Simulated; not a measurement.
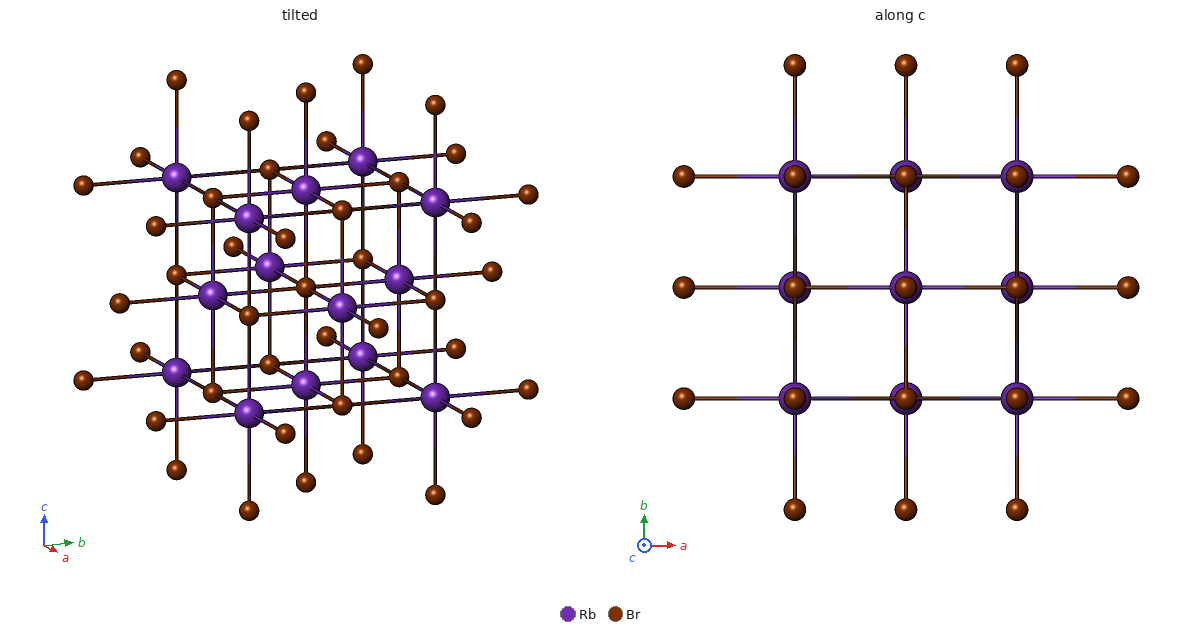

This ball-and-stick model is shown slightly off an axis and along the c axis. Thin lines show the conventional unit cell, with boundary atoms drawn in all their periodic places. A few atoms beyond the faces are included.

The box has a = 6.912 Å, b = 6.912 Å, c = 6.912 Å, α = 90.00°, β = 90.00°, γ = 90.00°.

Connected in the drawing: Br–Rb up to 4.35 Å (cut-off distances).

The composition is RbBr.

Q: What lattice type does the structure have?

A: Face-centred cubic.

Q: Determine the space group.

A: Fm-3m (No. 225), with Rb on 4a and Br on 4b.

Q: Name the structure type.

A: Rock salt (NaCl type).

Q: How do the bonded atoms link up through the crystal?

A: The bonds build a three-dimensional framework.

The initial geometry was a structure listed in the Materials Project. Earlier steps of the study may have refined or changed the cell and positions. The program was used for an electronic-structure calculation on it.

Run time: the run behind this (16 atoms in its input) took 1.9 min on one thread of Arm Neoverse V1. The command was `dft run input.yaml --threads 1 --pin off --max-ram 3072MiB --backend cpu --events-out ev --progress --plain --runs-dir out`. The host was shared, and the program was a development build.
